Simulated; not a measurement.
**MoSe$_{2}$: density, localisation and related maps**

```
Mo Se
1.0
     3.26992    0.00000    0.00000
    -1.63496    2.83184    0.00000
     0.00000    0.00000   12.82632
Mo Se
2 4
Cartesian
  0.0000 1.8879 3.2066
  1.6350 0.9439 9.6197
  0.0000 1.8879 7.9690
  1.6350 0.9439 1.5558
  0.0000 1.8879 11.2705
  1.6350 0.9439 4.8573
```

Space group P6₃/mmc; computed without spin polarisation.

The calculation used DFT, LDA, PAW with the program's default frozen-core files, scalar-relativistic; relaxation of atoms.

In a PAW calculation such maps are meaningful between the atoms, not at the nuclei.

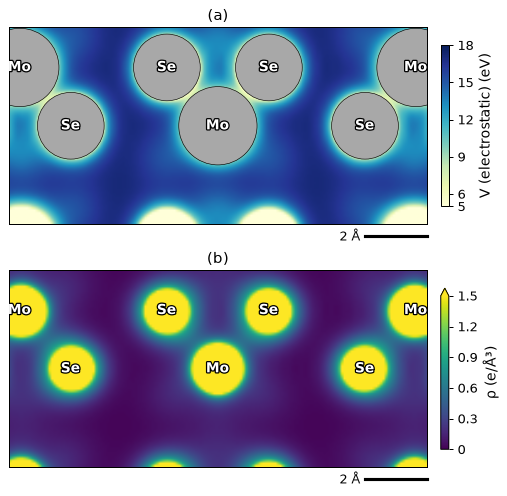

Figure 1. (a) electrostatic potential (local pseudopotential plus Hartree) felt by an electron; (b) valence charge density (pseudo) on the (110) plane of the conventional cell. Grey discs cover the atomic cores in the potential map.

Q: Read the bonding off the picture.

A: The section cuts through Mo and Se sites.
Mo–Se (2.51 Å): ρ is about 0.55 e/Å³ halfway.
Between the atoms the lowest density in this plane is 0.02 e/Å³.
Outside the cores the potential energy rises away from the atoms and is highest about 2.4 Å from the nearest atoms; its zero is arbitrary.

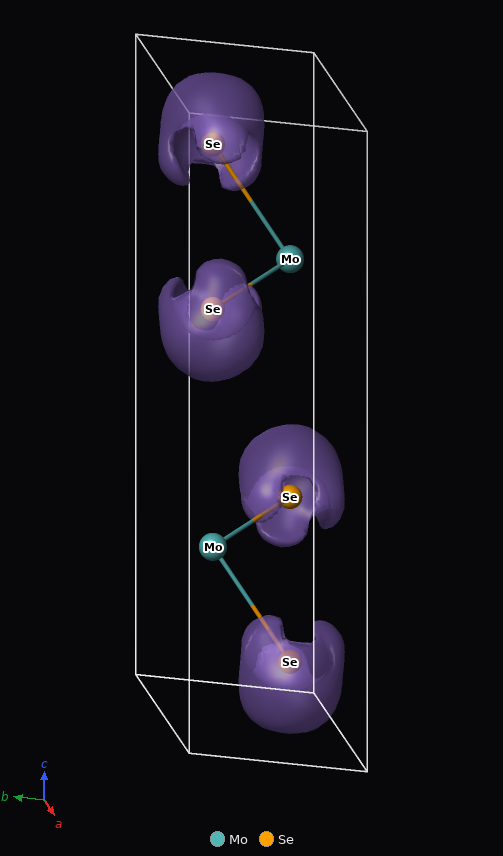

Figure 2. Isosurface of the electron localisation function at 0.75 (purple), seen at an oblique angle. Core shells and regions of very low density are left out. Sticks mark near contacts.

Q: What do the ELF domains correspond to?

A: At this value the surface marks out four regions wrapped around Se (the valence shell of each), counted in one cell of 6 atoms. Any copies at cell faces, edges or corners count once. Profiles from the grid: Mo–Se (2.51 Å): the ELF is about 0.50 at the midpoint.

Q: Does the calculation give a band gap?

A: It is gapped, with a Kohn–Sham gap of 0.79 eV on the k-point mesh (the band edges may lie off the mesh, which would make the gap smaller).

Time and hardware: the LDA relaxation behind this (6 atoms in its input) took 12 s (wall time) on 2 threads of Arm Neoverse V2, with a peak memory of 0.43 GiB. Command: `dft run input.yaml --threads 2 --pin off --max-ram 6144MiB --backend cpu --events-out ev --progress --plain --runs-dir out`. The host was shared, so the time is rough. The program was a development build.
